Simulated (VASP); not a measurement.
## A series of single points on NaBi

System: NaBi (P4/mmm, 2 atoms in the cell).
Method: Kohn-Sham DFT of a periodic cell, PBE, VASP PAW PBE potentials, recommended, no spin polarisation (VASP 6.6.1).

The 7 runs differ only in the geometry, by an even scaling of the cell at fixed fractional positions. The structure derives from a Materials Project entry.

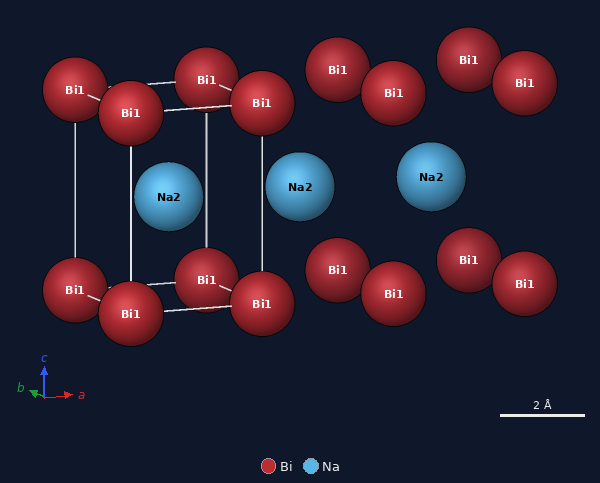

Figure 1. The structure of run 4 (spheres-only view of the cell of the calculation, repeated 3 × 1 × 1, seen slightly off an axis; atoms are numbered from 1 in the order of the input).

## INCAR of run 4
```
PREC     = Accurate       # precision mode
ENCUT    = 520            # plane-wave cutoff, eV
EDIFF    = 1E-7           # SCF threshold, eV
ISMEAR   = -1             # smearing method
SIGMA    = 0.05           # smearing width, eV
LREAL    = False          # projectors in reciprocal space
LASPH    = True           # aspherical terms in the spheres
NELM     = 60             # most SCF steps
ALGO     = Normal         # electronic algorithm
ISIF     = 2              # what is computed and relaxed
LWAVE    = False          # write WAVECAR
LCHARG   = False          # write CHGCAR
GGA      = PE             # functional
NBANDS   = 18             # bands
```

## KPOINTS of run 4
```
regular mesh
0
Gamma
  8 8 6
```

## POSCAR of run 4
```
NaBi
1.0
    3.4052036200      0.0000000000      0.0000000000
    0.0000000000      3.4052036200      0.0000000000
    0.0000000000      0.0000000000      4.8671386200
Bi Na
1 1
Direct
    0.0000000000      0.0000000000      0.0000000000
    0.5000000000      0.5000000000      0.5000000000
```

Command:
```bash
cat potpaw_PBE.64/Bi_d/POTCAR potpaw_PBE.64/Na_pv/POTCAR > POTCAR
mpirun -np 1 vasp_std > vasp.out
```

Run 2 has the same physical settings and fractional positions; its lattice vectors (Å) are:
```
   3.359182    0.000000    0.000000
   0.000000    3.359182    0.000000
   0.000000    0.000000    4.801358
```

## Results, with one run withheld

| run | volume per atom (Å³) | free energy per atom, from the lowest run given (meV) | pressure (GPa) |
| --- | --- | --- | --- |
| 1 | 26.525 | 22.98 | 3.20 |
| 2 | 27.090 | ? | ? |
| 3 | 27.654 | 6.18 | 1.53 |
| 4 | 28.218 | 1.90 | 0.82 |
| 5 | 28.783 | 0.00 | 0.18 |
| 6 | 29.347 | 0.23 | −0.40 |
| 7 | 29.911 | 2.40 | −0.91 |

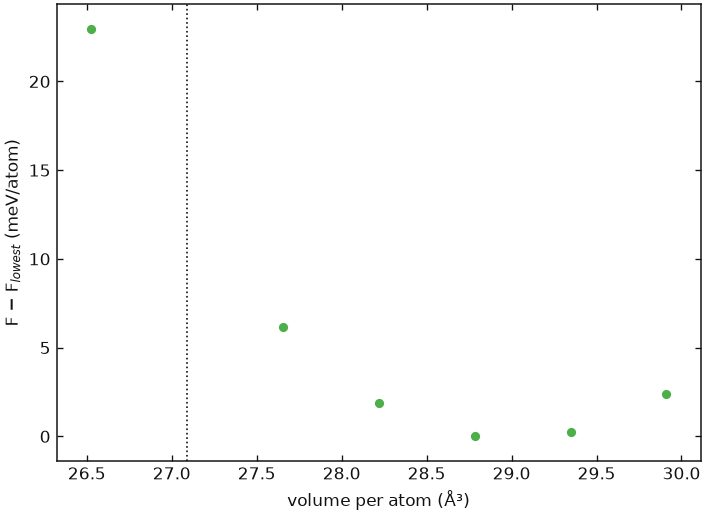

Figure 2. Free energy per atom of the runs given; the dotted line marks run 2.

Fit the runs given and predict run 2.

A cubic polynomial in V^(−2/3) (the Birch–Murnaghan form), fitted to the 6 runs given, misses them by under 0.01 meV per atom. With x = V^(−2/3) − 0.10751 Å⁻², it reads F = 1.1734 + 1703.9 x + 5.4855e+05 x² + 9.9337e+05 x³ (meV per atom). At run 2 it gives 13.10 meV per atom, and the run itself gives 13.10. The slope of the fit gives a pressure −dF/dV of 2.37 GPa there, and the run prints 2.32 GPa. The fit has its minimum at 28.997 Å³ per atom, where V d²F/dV² gives 30 GPa. Cell shape and fractional positions are held, so this is the stiffness under even scaling; the relaxed bulk modulus wasn't computed.

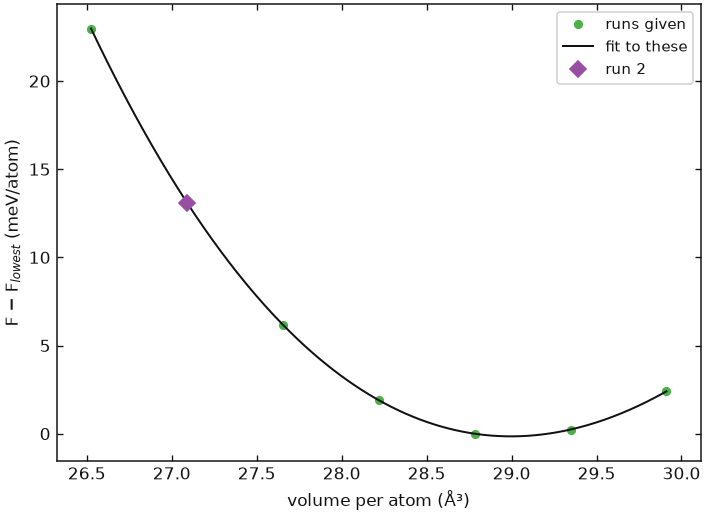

Figure 3. The fit and the withheld run.

## OSZICAR and lines of OUTCAR (run 2)
```
N       E                     dE             d eps       ncg     rms          rms(c)
DAV:   1     0.191791819203E+03    0.19179E+03   -0.11986E+04  2160   0.144E+03
DAV:   2     0.713824059720E+01   -0.18465E+03   -0.18161E+03  2180   0.370E+02
DAV:   3    -0.549663171322E+01   -0.12635E+02   -0.12584E+02  2630   0.110E+02
DAV:   4    -0.582360714825E+01   -0.32698E+00   -0.32685E+00  2524   0.187E+01
DAV:   5    -0.583924859977E+01   -0.15641E-01   -0.15641E-01  2990   0.356E+00    0.995E-01
DAV:   6    -0.581542077727E+01    0.23828E-01   -0.17668E-02  2802   0.164E+00    0.576E-01
DAV:   7    -0.580315098284E+01    0.12270E-01   -0.25282E-02  2432   0.178E+00    0.141E-01
DAV:   8    -0.580338093471E+01   -0.22995E-03   -0.28487E-03  2410   0.626E-01    0.271E-02
DAV:   9    -0.580335836114E+01    0.22574E-04   -0.16851E-04  3018   0.173E-01    0.108E-02
DAV:  10    -0.580335884405E+01   -0.48291E-06   -0.89303E-06  2702   0.301E-02    0.246E-03
DAV:  11    -0.580335920408E+01   -0.36003E-06   -0.50620E-07  2674   0.689E-03    0.775E-04
DAV:  12    -0.580335922370E+01   -0.19615E-07   -0.51950E-08  1814   0.263E-03
   1 F= -.58033592E+01 E0= -.57999786E+01  d E =-.676116E-02
[... from OUTCAR:]
  free energy    TOTEN  =        -5.80335922 eV
  energy without entropy =       -5.79659806  energy(sigma->0) =       -5.79997864
 E-fermi :   5.0406     XC(G=0):  -9.1920     alpha+bet :-10.4304
  free  energy   TOTEN  =        -5.8033592237 eV
  energy  without entropy=       -5.7965980609  energy(sigma->0) =       -5.79997864
```

Notes: Spin–orbit coupling is left out, which matters for Bi.

Wall times with 2 atoms in the input: PBE single point, 30 s; PBE equation of state (6 runs), 28 to 43 s each. They ran on one MPI rank of Intel Xeon Platinum 8559C (Emerald Rapids). This isn't a like-for-like benchmark. The hosts were shared with other jobs.
